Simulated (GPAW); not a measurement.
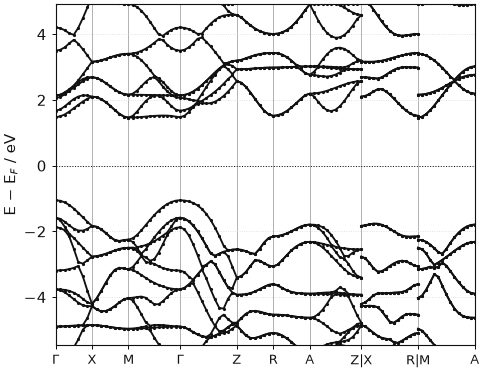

Band structure of rutile TiO₂, space group P4_2/mnm, 6 atoms in the cell (a = 4.600 Å, c = 2.959 Å (tetragonal axes)). Computed with GPAW 26.7.0: PBE, Ti d U = 4 eV, GPAW PAW data sets (gpaw-data 1.2.1), no spin polarisation, no spin-orbit coupling, 4×4×7 k mesh, 800 eV cutoff. Energies are counted from the Fermi level.

The bands leave a gap. The gap along this path is 2.52 eV, from the valence-band top at Γ to the conduction-band bottom at M; the smallest direct gap, at Γ, is only slightly larger at 2.53 eV. At Γ the lowest conduction band lies only 0.01 eV higher. The top valence level at Γ is a single band, not degenerate (spin aside). The top valence band spans 1.6 eV and the lowest conduction band 1.1 eV. The direct gaps are 3.71 eV at M, 2.53 eV at Γ and 3.67 eV at R.

The cell is at 10 GPa in this functional. The cell is a database's computed one.

Cost: the PBE+U band structure behind this (6 atoms in its input) took 1.8 min (wall time) on one thread of Intel Xeon 6975P-C (Granite Rapids). The host was shared with other jobs.
